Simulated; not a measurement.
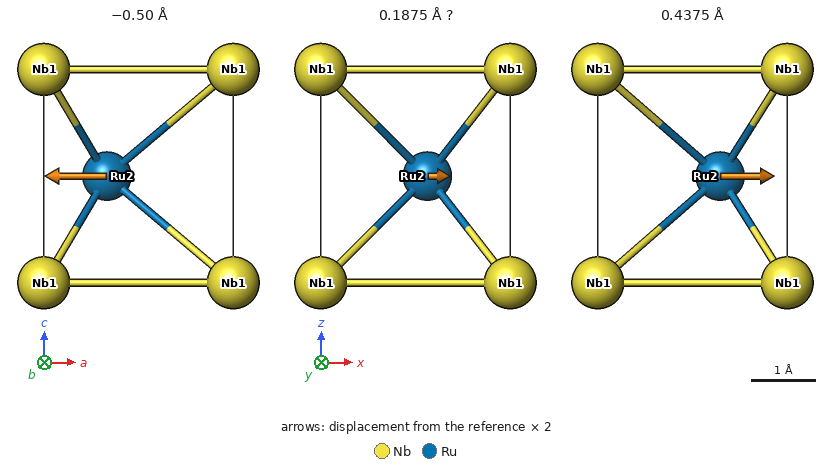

Solid NbRu (P4/mmm): the whole Ru sublattice is shifted rigidly, along Cartesian [1 0 0], all else fixed. A ball-and-stick model of the cell of the calculation, seen along the b axis. Orange arrows: displacements from the reference.

Theory: DFT PBEsol, scalar-relativistic, plane waves, PAW. Settings: plane-wave cutoff 420 eV; k-point mesh 16 × 16 × 14; occupations gaussian; smearing width 0.15 eV; no spin polarisation. Energies (free energies at the smearing named) are counted from the cell as listed in its source, which wasn't relaxed.

| displacement (Å) | energy change (meV/cell) |
| --- | --- |
| −0.5000 | 579 |
| −0.2500 | 149 |
| 0.0000 | 0 |
| 0.0625 | 10 |
| 0.1250 | 38 |
| 0.1875 | ? |
| 0.3125 | 230 |
| 0.3750 | 326 |
| 0.4375 | 440 |

Estimate the missing energy from the other rows, and compare with the calculation.

Answer. A straight line between the two neighbours gives 102 meV/cell. A cubic through the four nearest rows (0.0625, 0.1250, 0.3125, 0.3750) gives, with Lagrange weights, (−0.3000)(10) + (1.0000)(38) + (0.5000)(230) + (−0.2000)(326) = 85 meV/cell. The calculation gives 85 meV/cell, so the cubic is right to the digits shown and the straight line 17 meV/cell too high, as the curve bends upwards here.

The whole profile:

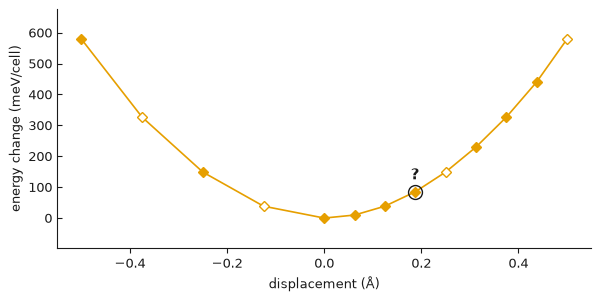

Run times: 9 of the runs behind this (PBEsol single point; inputs of 2 atoms) took 11 to 34 s of wall time each (median 24 s), on one thread of Arm Neoverse V2. Launch command: `dft run input.yaml --threads 1 --pin off --max-ram 2560MiB --backend cpu --events-out ev --progress --plain --runs-dir out`. The hosts were shared with other jobs. The program was a development build.
